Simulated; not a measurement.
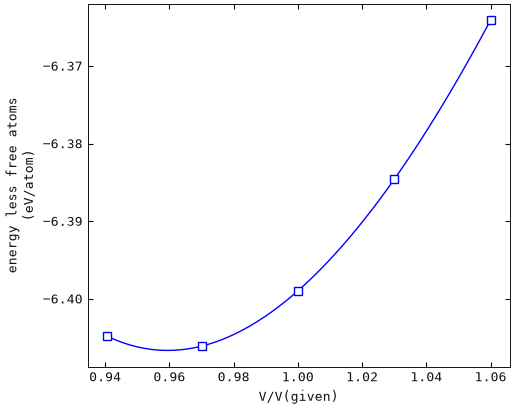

The figure shows the energy less free atoms against V/V(given).

Method: periodic Kohn-Sham DFT of a crystal at fixed atoms, scaled to the stated factor times the given cell; pressure positive in compression, energy less spherical unpolarised free atoms. Level: PBE.

### For which of these solids was it computed?
A. CaO, Fm-3m (No. 225), 14.7 Å³/atom
B. LiF, Fm-3m (No. 225), 8.2 Å³/atom
C. Mo, Fm-3m (No. 225), 16.4 Å³/atom

A, CaO: energy less free atoms from −6.4061 eV/atom to −6.3641 eV/atom, V0 14.09 Å³/atom, B0 105 GPa. The others give: Mo, energy less free atoms from −10.5114 eV/atom to −10.4435 eV/atom, V0 16.04 Å³/atom, B0 237 GPa; LiF, energy less free atoms from −4.8121 eV/atom to −4.7971 eV/atom, V0 8.407 Å³/atom, B0 67 GPa.

Timing: 15 timed runs behind this needed 4.1 to 10 s of wall time each (median 5.2 s), on one thread (processor not recorded). The program was a development build.
